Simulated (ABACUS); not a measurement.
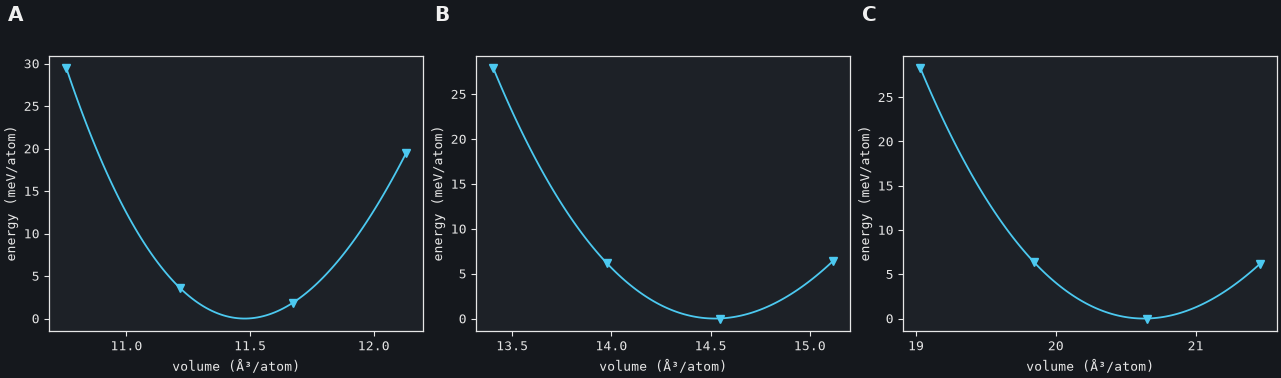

Each panel shows the energy against volume for one of these solids: GaN, F-43m (No. 216); HPbNO₄, Pmmn (No. 59); MgSe, Fm-3m (No. 225).

Method: DFT in plane waves or numerical atomic orbitals with pseudopotentials, no spin polarisation; energies at scaled volumes of the given cell, shape and fractions fixed, counted from the fit's minimum, third-order Birch-Murnaghan fit (ABACUS 3.10.1). Level: WC.

Which panel belongs to which solid?

A is GaN (energy from 1.85 meV/atom to 29.44 meV/atom, V0 11.48 Å³/atom, B0 186 GPa); B is HPbNO₄ (energy from 0.01 meV/atom to 27.87 meV/atom, V0 14.52 Å³/atom, B0 90.4 GPa); C is MgSe (energy from 0.00 meV/atom to 28.26 meV/atom, V0 20.63 Å³/atom, B0 63.6 GPa).

For HPbNO₄, limits of the calculation: home made orbitals; spin-orbit coupling left out, heavy elements; the atomic fractions, and in a volume scan the shape, are frozen while scaling, which makes layered, chain and framework solids too stiff.

Run times: 15 timed runs behind this (WC equation of state; inputs of 2 to 14 atoms) took 2 to 47 s of wall time each (median 8 s), on 4 to 8 MPI ranks of various AMD EPYC and Intel Xeon processors. Launch command of the longest: `OMP_NUM_THREADS=1 mpirun -np 8 abacus > log`. The hosts were shared with other jobs, which can slow a run.
